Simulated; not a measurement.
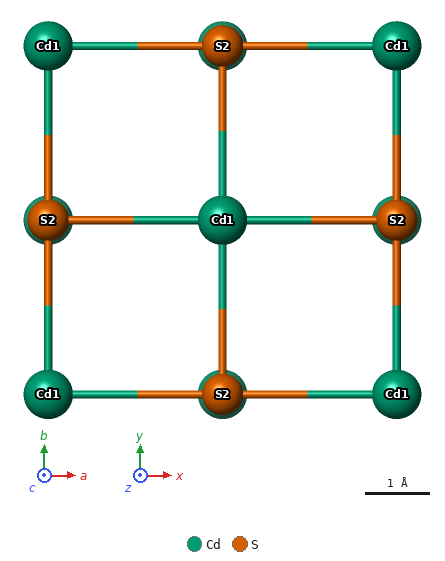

Energy scan for a crystal of CdS (Fm-3m), in which the cell is strained equally along x and y and separately along z, with the atoms kept at their fractional coordinates. x, y and z are the Cartesian axes of the input. The picture shows the reference cell. Style: ball-and-stick. Shown: the conventional cell (4 times the calculation's cell), along the c axis. Lengths and directions refer to the drawn axes.

These are results of DFT PBE, scalar-relativistic, plane waves, PAW, not measurements. Settings: plane-wave cutoff 420 eV; k-point mesh 10 × 10 × 10; occupations gaussian; smearing width 0.03 eV; no spin polarisation. Energies (free energies at the smearing named) are counted from the cell as listed in its source, which wasn't relaxed.

```
Cd S
1.0
     0.00000    2.75324    2.75324
     2.75324    0.00000    2.75324
     2.75324    2.75324    0.00000
Cd S
1 1
Direct
  0.00000 0.00000 0.00000
  0.50000 0.50000 0.50000
```

Predict the energy profile on a grid with rows −0.050, −0.025, 0.000, 0.025, 0.050 and columns −0.050, −0.025, 0.000, 0.025, 0.050 (strain along x and y; strain along z).

Answer. Rows: strain along x and y; columns: strain along z; values in meV/atom.

```tsv
	−0.050	−0.025	0.000	0.025	0.050
−0.050	116.0	80.6	59.7	49.8	48.1
−0.025	49.7	23.9	11.8	9.8	15.2
0.000	20.2	3.7	0.0	5.6	18.0
0.025	18.0	10.5	14.8	27.8	46.8
0.050	35.9	36.8	49.0	69.0	94.5
```

In pairs of (strain along x and y; strain along z): the lowest computed point lies at (0.000, 0.000) (0.0 meV/atom), the highest at (−0.050, −0.050) (116.0 meV/atom). The valley is tilted: raising the in-plane strain is made harder by raising the strain along z. Over the ranges scanned the energy rises more along the first axis, the in-plane strain. The pressure runs from −7.7 GPa at (0.050, 0.050) to 15.0 GPa at (−0.050, −0.050). The band gap on the mesh, 0.26 eV in the reference, closes at 8 of the 25 computed points.

As a map, interpolated between the computed points (dots):

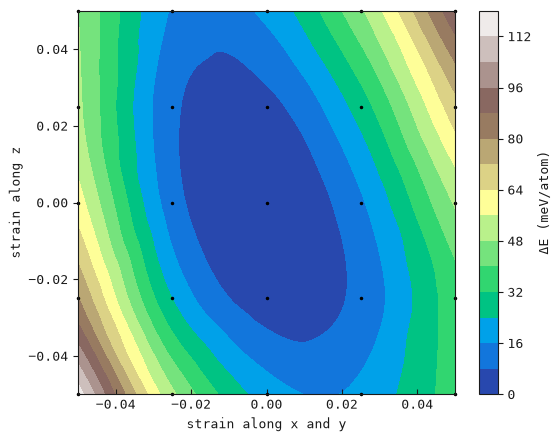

Timing: 25 of the runs behind this (PBE single point; inputs of 2 atoms) needed 0.74 to 1.6 s of wall time each (median 1.3 s), on one thread (processor not recorded). The program was a development build.
